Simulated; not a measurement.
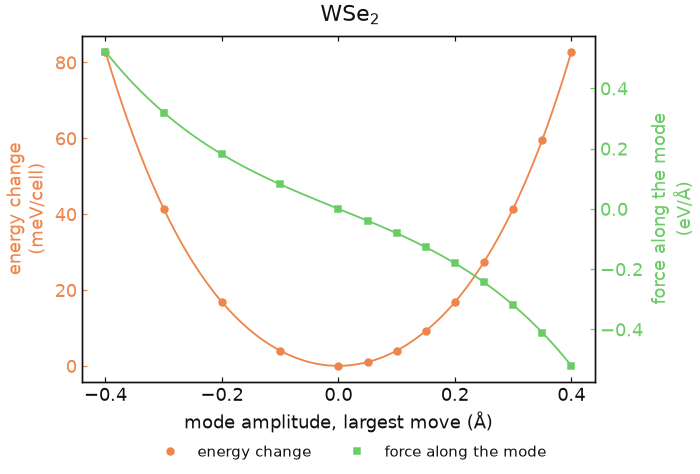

The figure shows the energy change and force along the mode against mode amplitude for WSe₂, space group P-6m2 (No. 187).

The given structure:
```
CELL_PARAMETERS angstrom
3.31442 0.00000 0.00000
-1.65721 2.87038 0.00000
0.00000 0.00000 29.80009
ATOMIC_POSITIONS crystal
W 0.66667 0.33333 0.00000
W 0.33333 0.66667 0.76994
W 0.33333 0.66667 0.23006
Se 0.33333 0.66667 0.05577
Se 0.66667 0.33333 0.82572
Se 0.66667 0.33333 0.28580
Se 0.33333 0.66667 0.94423
Se 0.66667 0.33333 0.71420
Se 0.66667 0.33333 0.17428
```

Displacement pattern for amplitude 1 (x, y, z for each atom, in the order of the cell):
| atom | x | y | z |
| --- | --- | --- | --- |
| W1 | 0.00 | 0.00 | 1.00 |
| W2 | 0.00 | 0.00 | −0.50 |
| W3 | 0.00 | 0.00 | −0.50 |
| Se4 | 0.00 | 0.00 | 1.00 |
| Se5 | 0.00 | 0.00 | −0.49 |
| Se6 | 0.00 | 0.00 | −0.50 |
| Se7 | 0.00 | 0.00 | 1.00 |
| Se8 | 0.00 | 0.00 | −0.50 |
| Se9 | 0.00 | 0.00 | −0.49 |

Computed with an electronic-structure code: a normal mode of the cell frozen into a crystal at growing amplitude, by plane-wave density functional theory with PAW datasets, free energies less that of the undisturbed cell; scalar-relativistic. Level: r2SCAN, no spin polarisation.

wave cutoff 500 eV; k mesh 12×12×1; occupations Gaussian; smearing width 0.05 eV; k shift (0, 0, 0) (mesh steps); start relaxed.

The points at mode amplitude −0.3, −0.1, 0.2 and 0.4 follow from computed ones by symmetry.

Q: Is the starting structure at a minimum along this coordinate?

A: Yes: the energy rises on both sides of the starting structure, which is therefore a minimum along this path.

Q: How does the force along the mode vary with mode amplitude?

A: It falls from 0.52 eV/Å at mode amplitude −0.40 Å to −0.52 eV/Å at 0.40 Å, and changes sign near 0.00 Å.

The computed values:

| mode amplitude, largest move (Å) | energy change (meV/cell) | force along the mode (eV/Å) |
| --- | --- | --- |
| −0.40 | 82.8 | 0.52 |
| −0.30 | 41.4 | 0.32 |
| −0.20 | 16.8 | 0.18 |
| −0.10 | 4.0 | 0.08 |
| 0.00 | 0.0 | 0.00 |
| 0.05 | 1.0 | −0.04 |
| 0.10 | 4.0 | −0.08 |
| 0.15 | 9.2 | −0.13 |
| 0.20 | 16.8 | −0.18 |
| 0.25 | 27.4 | −0.24 |
| 0.30 | 41.4 | −0.32 |
| 0.35 | 59.6 | −0.41 |
| 0.40 | 82.8 | −0.52 |

Run times: 9 of the runs behind this (r2SCAN single point; inputs of 9 atoms) took 30 to 56 s of wall time each (median 39 s), on 2 threads of Arm Neoverse V1 or virtual AMD Turin (Zen 5). Launch command: `dft run input.yaml --threads 2 --pin off --max-ram 5120MiB --backend cpu --events-out ev --progress --plain --runs-dir out`. The hosts were shared, and the program was a development build.
